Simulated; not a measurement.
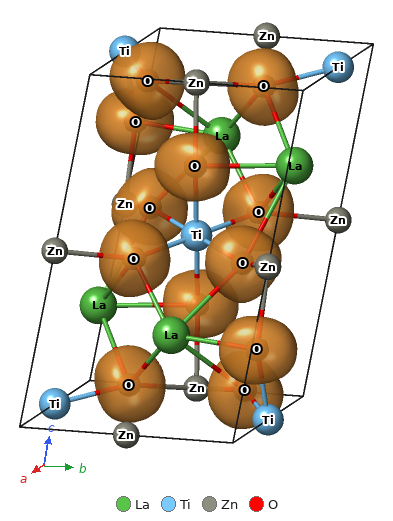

*La₂TiZnO₆. Isosurface of the ELF at 0.6 (orange), seen slightly off an axis. Only the valence region is drawn (cores and ρ < 0.01 e/Å³ removed). Sticks mark near contacts.*

Space group P2₁/c; computed without spin polarisation.

Method: DFT PBEsol, scalar-relativistic, plane waves, PAW.

**Describe the localisation domains.**

At this value the surface marks out twelve regions wrapped around O (the valence shell of each), counted in one cell of 20 atoms. Regions shared between cells count once.

Values along some short contacts:
Ti–O (1.95 Å): the ELF peaks at about 0.80 in the valence shell of O, 0.6 Å from its nucleus, and is about 0.20 at the midpoint (no shared electron pair shows on this line). Zn–O (2.08 Å): the ELF peaks at about 0.80 in the valence shell of O, 0.6 Å from its nucleus, and is about 0.20 at the midpoint (no shared electron pair shows on this line).

**Does the calculation give a band gap?**

It is gapped, with a Kohn–Sham gap of 2.9 eV at the computed k-points, an upper bound to the gap of this method.

Cost: the PBEsol single point behind this (20 atoms in its input) needed 52 s of wall time on 8 threads of Intel Xeon Platinum 8259CL (Skylake/Cascade Lake), with a peak memory of 3.1 GiB. The host was shared, and the program was a development build.
